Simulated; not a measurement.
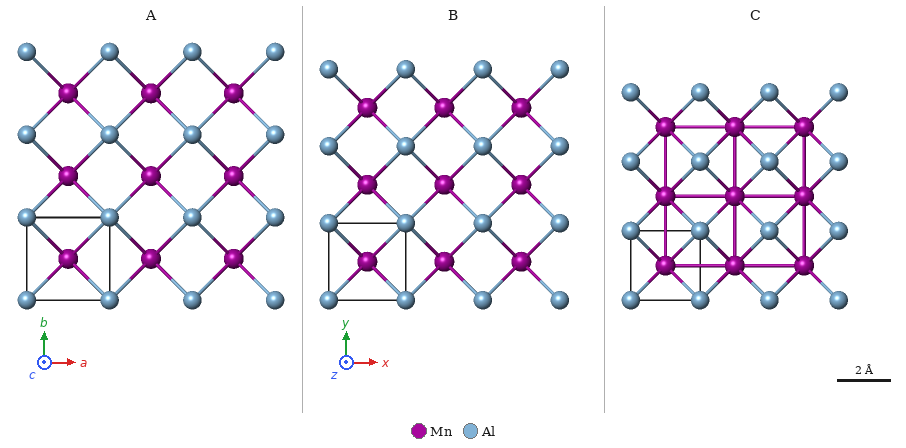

Energy scan for crystalline MnAl (Pm-3m), in which the cell is strained equally along x and y, with the atoms kept at their fractional coordinates. x, y and z are the Cartesian axes of the input. The picture is a ball-and-stick view of the cell of the calculation, repeated 3 × 3 × 2 with one cell outlined, seen along the c axis.

Computed with DFT PBE, scalar-relativistic, plane waves, PAW. Set-up: plane-wave cutoff 420 eV; k-point mesh 16 × 16 × 16; occupations gaussian; smearing width 0.15 eV; collinear spin. Energies (free energies at the smearing named) are counted from the cell as listed in its source, which wasn't relaxed.

Order these geometries by energy, lowest first.

Answer. Lowest first: B (the strain 0.00, 0 meV/atom), A (the strain 0.075, 85 meV/atom), C (the strain −0.10, 310 meV/atom). Over the whole scan: the lowest computed point lies at the strain 0.00 (0 meV/atom). The distortion takes the space group from Pm-3m to P4/mmm. At the strain −0.10 the cell of the drawing goes a 2.948 → 2.653 Å, b 2.948 → 2.653 Å.

Time and hardware: 5 of the runs behind this (PBE single point; inputs of 2 atoms) took 12 to 35 s of wall time each (median 28 s), on one thread (processor not recorded). Launch command: `dft run input.yaml --threads 1 --pin off --max-ram 1228MiB --backend cpu --events-out ev --progress --plain --runs-dir out`. The program was a development build.
